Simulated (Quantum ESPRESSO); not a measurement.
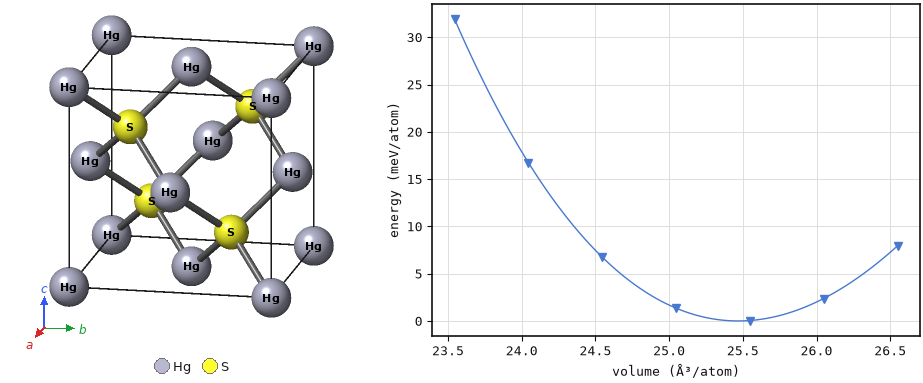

The picture above shows the energy against volume for HgS, space group F-43m (No. 216). The conventional cell is drawn beside the plot.

Starting cell:
```xyz
2
Lattice="0.0000 2.9259 2.9259 2.9259 0.0000 2.9259 2.9259 2.9259 0.0000" Properties=species:S:1:pos:R:3 pbc="T T T"
Hg    0.0000    0.0000    0.0000
S     4.3888    4.3888    4.3888
```

Method: plane-wave DFT, no spin polarisation; energies at scaled volumes of the given cell, shape and fractions fixed, counted from the fit's minimum, third-order Birch-Murnaghan fit (Quantum ESPRESSO 7.5). Level: PBEsol.

```
       setting            value
        k mesh            8×8×8
   occupations      Fermi–Dirac
smearing width          0.05 eV
    potentials  GBRV 1.5 PBEsol
   wave cutoff         612.3 eV
density cutoff          4898 eV
```

From this curve and the settings, what does the calculation give for the pressure at the same points?

The pressure falls from 5.74 GPa at volume 23.54 Å³/atom to −2.26 GPa at 26.55 Å³/atom, and changes sign near 25.47 Å³/atom.

| volume (Å³/atom) | pressure (GPa) |
| --- | --- |
| 23.54 | 5.74 |
| 24.05 | 3.99 |
| 24.55 | 2.42 |
| 25.05 | 1.04 |
| 25.55 | −0.19 |
| 26.05 | −1.29 |
| 26.55 | −2.26 |

Note: spin-orbit coupling left out, heavy elements.

Run time: the PBEsol equation of state behind this (2 atoms in its input) needed 88 s on 2 MPI ranks of Arm Neoverse V1. Launch command: `OMP_NUM_THREADS=1 mpirun -n 2 pw.x -nk 2 -in pw.in > pw.out`. The host was shared with other jobs, which can slow a run.
